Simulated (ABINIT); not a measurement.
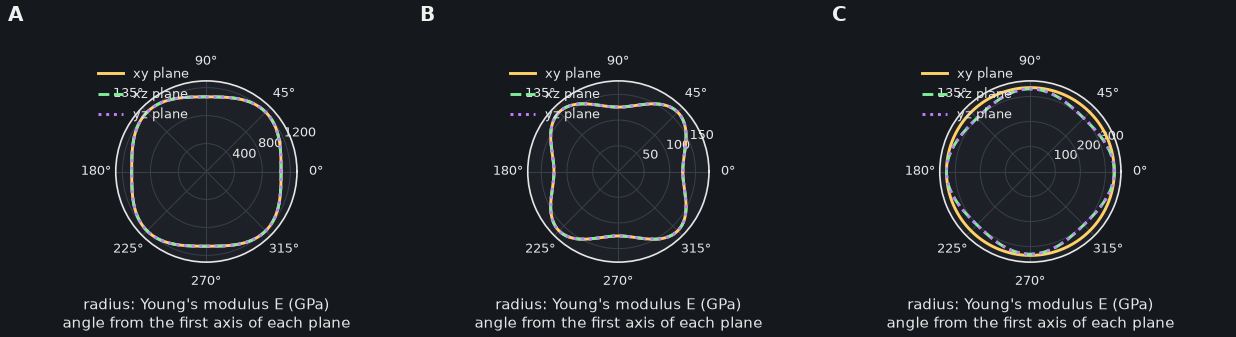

Each panel shows the Young's modulus as a function of direction in the xy, xz and yz planes for one of these solids: AlN, P6_3mc (No. 186), 10.1 Å³/atom; C, Fd-3m (No. 227), 5.5 Å³/atom; Si, Fd-3m (No. 227), 19.6 Å³/atom.

Computed with ABINIT 10.8.3: plane-wave DFT, no spin polarisation; elastic constants in Voigt order on the axes of the given cell. Level: LDA.

Which panel belongs to which solid?

Answer. A is C (E along x, y, z: 1070, 1070, 1070 GPa); B is Si (E along x, y, z: 125, 125, 125 GPa); C is AlN (E along x, y, z: 335, 335, 330 GPa).

Run times: 3 timed runs behind this (LDA elastic-constant; inputs of 2 to 4 atoms) needed 3.2 to 23 min of wall time each, on one thread of various AMD EPYC and Intel Xeon processors. The hosts were shared, so the times are rough.
